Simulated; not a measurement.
## Geometry relaxation, with input and output: TiZn (part 2 of 2)

TiZn (slab, 6 atoms in the cell); DFT PBE, scalar-relativistic, plane waves, PAW, no spin polarisation; cutoff 420 eV, 9×9×1 k-mesh, Gaussian smearing of 0.1 eV. The structure derives from a Materials Project entry. The input holds or restrains some coordinates. It belongs to a series of runs on one base structure; here: clean slab, lower half held.

Geometry of the input (Å; fractional positions):
```
3.1454  0.0000  0.0000
0.0000  3.1454  0.0000
0.0000  0.0000  24.8635
Ti 0.5000  0.5000  0.3419
Zn 0.0000  0.0000  0.4051
Ti 0.5000  0.5000  0.4684
Zn 0.0000  0.0000  0.5316
Ti 0.5000  0.5000  0.5949
Zn 0.0000  0.0000  0.6581
```

```
WARN: The output density's exchange-correlation potential varies sharply where the density is thin. Do not read a vacuum level from v_tot or v_xc, or from such a field of the output density. On a cell that repeats whose density bears no net charge and no dipole along the vacuum's axis use v_es (v_loc + v_h of the components); under efield.dipole_correction with no amplitude use v_es + v_field, which holds any external_charges[].barrier, or the levels of the report's work_function block, which leave it out; under a non-zero efield.amplitude the vacuum is tilted and has no level; on a cell that repeats and bears such a dipole with no correction it is tilted too, and efield.dipole_correction with no amplitude gives each side of its ramp a level where efield: is served; in a cell that repeats whose density bears a net charge (total_charge, or a fill off its count) it is curved and has none; of a slab under crystal.periodic whose density bears no net charge use v_es, which has a level on each side, short of where the two are joined; of another it falls or rises all the way out and has none; of a slab beside external_charges read slab_vacuum_level instead, which it has where they leave it neutral. The grid or the basis barely resolves most such structure, and the values can differ between equally converged runs; as a rule a tighter scf.convergence.dr2_threshold does not remove it. Where the density itself ripples (under the LDA too) a higher basis.ecutwfc lessens it. The files hold the spikes' plane waves up to the density's cutoff. Files: v_tot_of_output_density and the like, and their columns of v_z.tsv (output.write_potential); v_xc_of_output_density and the like, and their columns of v_comp_z.tsv (output.write_potential_components). Measured: with its Gaussian average of σ = 0.25 Å subtracted twice, the exchange-correlation potential is over 0.1 eV at 1 of the grid points where the equally averaged density (valence and model cores) is under 1e-3 e/Å³, and 0.112 eV at the most among them, at an averaged density of 1.2e-8 e/Å³. The input density's (outcome.potential() and, of a run that writes arrays, v_tot and v_xc) is over 0.1 eV, so measured, at 35 points of its own thin density, 0.123 eV at the most. See output.write_potential in the manual, Limitations
SCF converged after 2 iterations
Free energy (F): -17454.863283 eV
Harris-Foulkes:  -17454.863283 eV  (|F-HF|=8.62e-9)
Internal energy: -17454.809071 eV  (E = F + TS)
E sigma→0 (E₀):  -17454.836177 eV
Entropy (-TS):   -0.054213 eV (-9.035 meV/atom)
Fermi energy:    2.445424 eV
Dipole field:    D = -0.006118 V/Å  (p = -0.008316 e·Å, saw-weighted, corrected)
Work function:   Φ+ = 4.1037 eV   Φ− = 3.9516 eV
Levels:          The Fermi level and band energies are counted from a zero that moves with the ramp; work functions are not
--- Per-component energies (eV) ---
  E_band       = -1013.461991
  E_kinetic    = 1204.093843
  E_local      = -82145.351362  (includes V_loc(G=0)·N_el)
  E_nonlocal   = 1851.992067
  E_hartree    = 40136.664549
  E_xc         = -703.668861
  E_vxc        = -520.864996  (∫ρ·V_xc dr)
  E_paw        = -8610.861994  (= ΣΔE_a)
  E_vpaw       = -1676.721278  (= ΣTr[D̂ρ^β])
  E_aug_tail   = -0.000714  (compensation charges beyond the density's cutoff)
  E_efield     = 0.000025  (sawtooth field / dipole correction)
  E_vefield    = 0.013363  (∫n·V_field dr)
  E_ewald      = 30812.323377
  E_smearing   = -0.054213  (= −TS)
  E_closure    = -0.000000  (closes the sum)
  Σ components = -17454.863283   (vs F -17454.863283, Δ=0.00e0)
--- Forces (eV/Å), atoms counted from 1 ---
  atom   1  Ti    -0.00000000     0.00000000     0.28924709
  atom   2  Zn    -0.00000000     0.00000000    -0.27640795
  atom   3  Ti    -0.00000000     0.00000000     0.02541519
  atom   4  Zn    -0.00000000     0.00000000    -0.00919961
  atom   5  Ti    -0.00000000     0.00000000    -0.01696400
  atom   6  Zn    -0.00000000     0.00000000    -0.01201504
  max |Σ_I F_I| component: 7.57e-5 eV/Å
--- Band table (eV; the first three rows and the last of 15) ---
  k-point 0: bands = ["-54.8204", "-54.5415", "-54.4818", "-31.1943", "-30.9358", "-30.9358", "-30.8474", "-30.7767", "-30.7091", "-30.7091", "-30.6272", "-30.6272", "-5.5694", "-4.8737", "-4.8619", "-4.7293", "-4.7156", "-4.5024", "-4.5024", "-4.4900", "-4.4767", "-4.4403", "-4.3900", "-4.3900", "-4.3114", "-4.3068", "-4.2008", "-4.2008", "-4.0982", "-2.8054", "-0.8168", "0.9155", "1.7841", "1.8770", "1.9571", "2.0538", "2.4377", "3.2029", "3.2029", "3.7169", "3.7169", "4.2745", "4.2745", "4.4658"]
  k-point 1: bands = ["-54.8186", "-54.5396", "-54.4799", "-31.1921", "-30.9554", "-30.9341", "-30.8448", "-30.7747", "-30.7299", "-30.7073", "-30.6478", "-30.6254", "-5.3741", "-4.8452", "-4.7987", "-4.7132", "-4.6663", "-4.5428", "-4.5069", "-4.4813", "-4.4606", "-4.4580", "-4.4239", "-4.3900", "-4.3311", "-4.2380", "-4.2000", "-4.1145", "-4.1059", "-2.6581", "-0.6289", "1.0277", "1.8300", "1.8940", "2.0175", "2.1250", "2.4105", "3.1566", "3.2742", "3.5381", "3.7419", "4.0040", "4.2572", "4.3409"]
  k-point 2: bands = ["-54.8140", "-54.5348", "-54.4752", "-31.1867", "-31.0049", "-30.9299", "-30.8383", "-30.7823", "-30.7693", "-30.7027", "-30.6997", "-30.6208", "-4.9279", "-4.7821", "-4.6921", "-4.6639", "-4.5827", "-4.5401", "-4.5203", "-4.5086", "-4.4769", "-4.4658", "-4.3933", "-4.3777", "-4.3095", "-4.2470", "-4.1985", "-4.1548", "-3.6132", "-2.2413", "-0.0835", "1.2771", "1.6879", "1.9305", "2.0384", "2.2884", "2.3937", "2.9033", "3.3323", "3.4433", "3.7137", "3.7346", "4.0286", "4.0811"]
  k-point 14: bands = ["-54.7908", "-54.5107", "-54.4512", "-31.1603", "-31.0778", "-31.0774", "-30.8576", "-30.8572", "-30.8079", "-30.7748", "-30.7743", "-30.7429", "-4.8721", "-4.7261", "-4.7024", "-4.7007", "-4.6187", "-4.5835", "-4.5830", "-4.4459", "-4.3688", "-4.3672", "-4.3564", "-4.2438", "-4.1297", "-4.1269", "-3.9520", "-1.1177", "-0.5514", "0.1850", "0.5250", "0.7455", "0.9829", "1.1340", "2.0183", "2.3860", "2.6633", "3.4957", "3.5589", "3.5908", "4.5856", "4.6785", "4.6868", "4.9484"]
--- Relaxed structure (3 steps of the walk, 3 accepted, 0 SCFs on fresh bases) ---
  F+E_penalty+E_count = -17454.86328311 eV   max|allowed force component| = 1.696e-2 eV/Å
  atoms:
    - { symbol: Ti, position: [0.5, 0.5, 0.34186681049999995] }
    - { symbol: Zn, position: [0.0, 0.0, 0.40512008629999996] }
    - { symbol: Ti, position: [0.5, 0.5, 0.46837336209999997] }
    - { symbol: Zn, position: [3.061508622624483e-35, 0.0, 0.5322627117690272] }
    - { symbol: Ti, position: [0.5, 0.5, 0.5984440162392152] }
    - { symbol: Zn, position: [6.123017245248966e-35, 0.0, 0.6612264553882837] }
```

Trajectory as extended XYZ (Å, eV, eV/Å), 3 frames, from step=1 to step=3
```
6
Lattice="3.1454 0.0000 0.0000 0.0000 3.1454 0.0000 0.0000 0.0000 24.8635" Properties=species:S:1:pos:R:3:forces:R:3 step=1 energy=-17454.85456
Ti    1.5727    1.5727    8.5000    0.0000   0.0000   0.2770
Zn    0.0000    0.0000   10.0727    0.0000   0.0000  -0.2664
Ti    1.5727    1.5727   11.6454    0.0000   0.0000  -0.0916
Zn    0.0000    0.0000   13.2181    0.0000   0.0000  -0.1800
Ti    1.5727    1.5727   14.7908    0.0000   0.0000   0.2812
Zn    0.0000    0.0000   16.3635    0.0000   0.0000  -0.0196
6
Lattice="3.1454 0.0000 0.0000 0.0000 3.1454 0.0000 0.0000 0.0000 24.8635" Properties=species:S:1:pos:R:3:forces:R:3 step=2 energy=-17454.86328
Ti    1.5727    1.5727    8.5000    0.0000   0.0000   0.2892
Zn    0.0000    0.0000   10.0727    0.0000   0.0000  -0.2764
Ti    1.5727    1.5727   11.6454    0.0000   0.0000   0.0255
Zn    0.0000    0.0000   13.2339    0.0000   0.0000  -0.0092
Ti    1.5727    1.5727   14.8794    0.0000   0.0000  -0.0170
Zn    0.0000    0.0000   16.4404    0.0000   0.0000  -0.0120
6
Lattice="3.1454 0.0000 0.0000 0.0000 3.1454 0.0000 0.0000 0.0000 24.8635" Properties=species:S:1:pos:R:3:forces:R:3 step=3 energy=-17454.86328
Ti    1.5727    1.5727    8.5000    0.0000   0.0000   0.2892
Zn    0.0000    0.0000   10.0727    0.0000   0.0000  -0.2764
Ti    1.5727    1.5727   11.6454    0.0000   0.0000   0.0254
Zn    0.0000    0.0000   13.2339    0.0000   0.0000  -0.0092
Ti    1.5727    1.5727   14.8794    0.0000   0.0000  -0.0170
Zn    0.0000    0.0000   16.4404    0.0000   0.0000  -0.0120
```

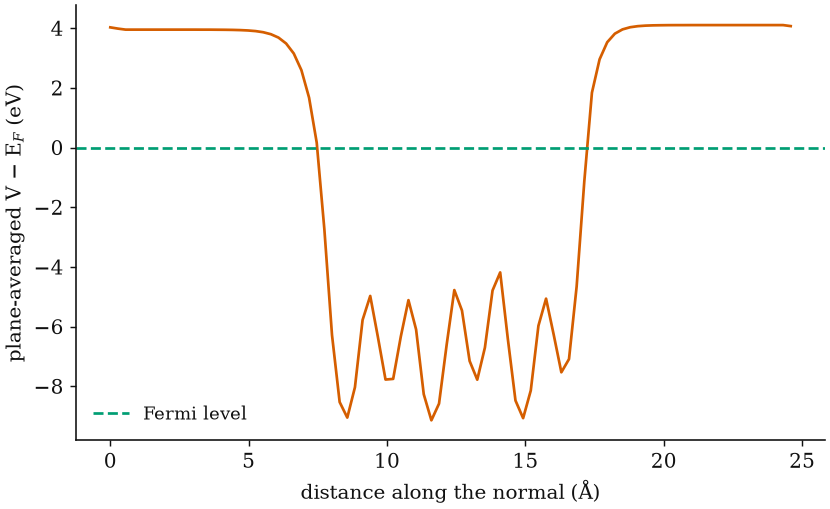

*Plane average of the electrostatic potential energy of an electron across the cell, from the Fermi level.*

The vacuum level lies 4.10 eV above the Fermi level on the upper side and 3.95 eV on the lower.

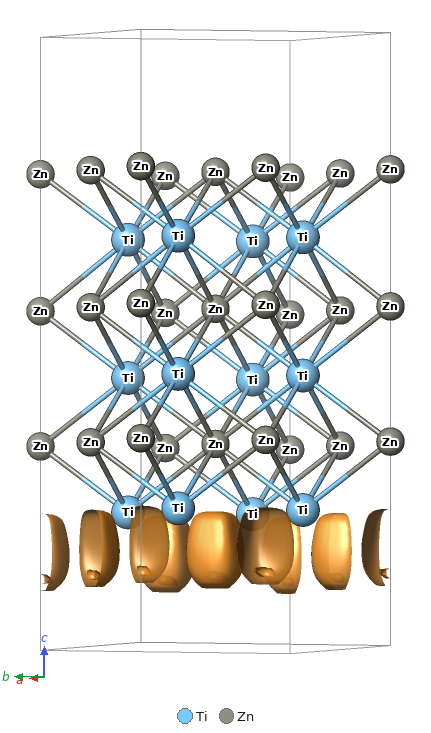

*Isosurface of the ELF at 0.6 (orange), seen at an oblique angle. Core shells and regions of very low density are left out. Sticks mark near contacts.*

Counts are for one cell; the picture repeats the cell along the surface. Along the contacts the grid gives the following. Ti–Zn (2.72 Å): the ELF is about 0.25 at the midpoint (no localised pair between them). Ti–Zn (2.77 Å): the ELF is about 0.25 at the midpoint; no shared electron pair. The plotted fields are those of the smooth pseudo-waves, so they aren't physical inside the PAW spheres.

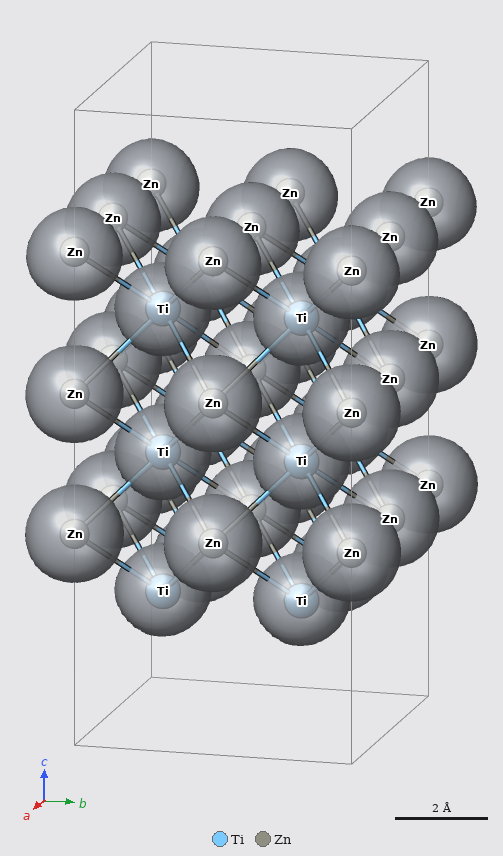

*Isosurface of the valence pseudo-density at 0.3 e/Å³ (grey), seen slightly off an axis. Sticks mark near contacts.*

At this value the density breaks into separate islands; it holds about 80 % of the electrons treated as valence (semicore included). It is pinched off along the Ti–Zn (2.72 Å) and Ti–Zn (2.77 Å) contacts. On the grid the lowest density along these lines, outside the cores, is 0.21 e/Å³ (Ti–Zn, 2.72 Å) and 0.2 e/Å³ (Ti–Zn, 2.77 Å).

Key numbers

- outcome: converged under the restraints of the input
- electrons treated: 72
- free energy: −17454.8633 eV
- work function, top face: 4.10 eV
- work function, bottom face: 3.95 eV
- Fermi energy: 2.445 eV
- gap on the k-point mesh: none (metallic)
- final volume: 245.99 Å³
- work function (upper face): 4.10 eV
- largest force (length of the vector) at the end, held atoms and coordinates included: 0.289 eV/Å
- wall time: 42 s
- peak memory: 0.6 GiB

Remarks

Warnings of the run: the exchange-correlation potential is rough where the density is thin.
